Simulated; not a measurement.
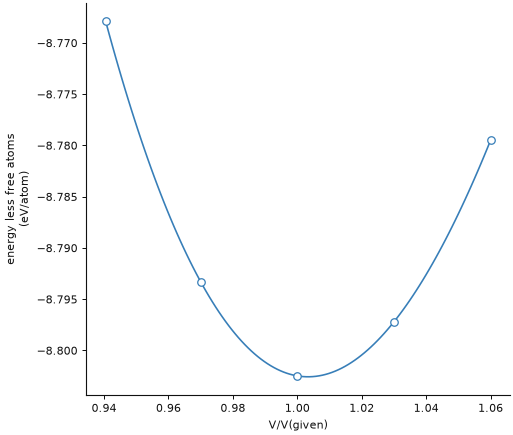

Energy less free atoms against V/V(given) for TiC, space group Fm-3m (No. 225).

V(given) is 10.13 Å³/atom.

A third-order Birch–Murnaghan fit gives V0 = 10.17 Å³/atom, B0 = 250 GPa and B′ = 4.0. The energy less free atoms is −8.7679 eV/atom at V/V(given) 0.941 and −8.7795 eV/atom at 1.060; the lowest computed point is at V/V(given) 1.000 (−8.8025 eV/atom), and no other minimum shows.

Method: periodic Kohn-Sham DFT of a crystal at fixed atoms, scaled to the stated factor times the given cell, energy less spherical unpolarised free atoms. Level: PBE.

- method: all-electron LAPW
- relativity: scalar
- k mesh: 16×16×16
- occupations: Fermi–Dirac
- smearing width: 0.03 eV
- basis error target: 1 (meV/atom)
- nucleus: Gaussian

Cell as given: a = 3.060 Å, b = 3.060 Å, c = 3.060 Å, α = 60.00°, β = 60.00°, γ = 60.00°; 2 atoms.

One of the inputs:
```
crystal:
  lattice:
    - [0.0, 2.164, 2.164]
    - [2.164, 0.0, 2.164]
    - [2.164, 2.164, 0.0]
  atoms:
    - { symbol: Ti, position: [0.0, 0.0, 0.0] }
    - { symbol: C, position: [0.5, 0.5, 0.5] }
kpoints:
  mp_grid: { grid: [16, 16, 16] }
  band_path:
    path:
      - [0.0, 0.0, 0.0]
      - [0.5, 0.0, 0.5]
      - [0.625, 0.25, 0.625]
      - [0.375, 0.375, 0.75]
      - [0.0, 0.0, 0.0]
      - [0.5, 0.5, 0.5]
      - [0.5, 0.25, 0.75]
      - [0.5, 0.0, 0.5]
    npoints: 8
scf:
  occupations: { method: fermi_dirac, width: 0.03 }
hamiltonian:
  xc: pbe
  pseudopotentials: { kind: all_electron, lapw: { basis_error: 0.001 } }
output:
  forces: true
  stress: true
  eigenvalues: true
  fatbands: true
  populations: true
  dos: { projected: true, de: 0.2, e_range: [-14, 8] }
```

Launched with:
```bash
dft run input.yaml --threads 1 --pin off --max-ram 2048MiB --backend cpu --events-out ev --progress --plain --runs-dir out
```

Time and hardware: 5 timed runs behind this (inputs of 2 atoms) took 12 to 14 s of wall time each (median 14 s), on one thread of Intel Xeon Platinum 8488C (Sapphire Rapids), where recorded. Some hosts were shared, so the times are rough. The program was a development build.
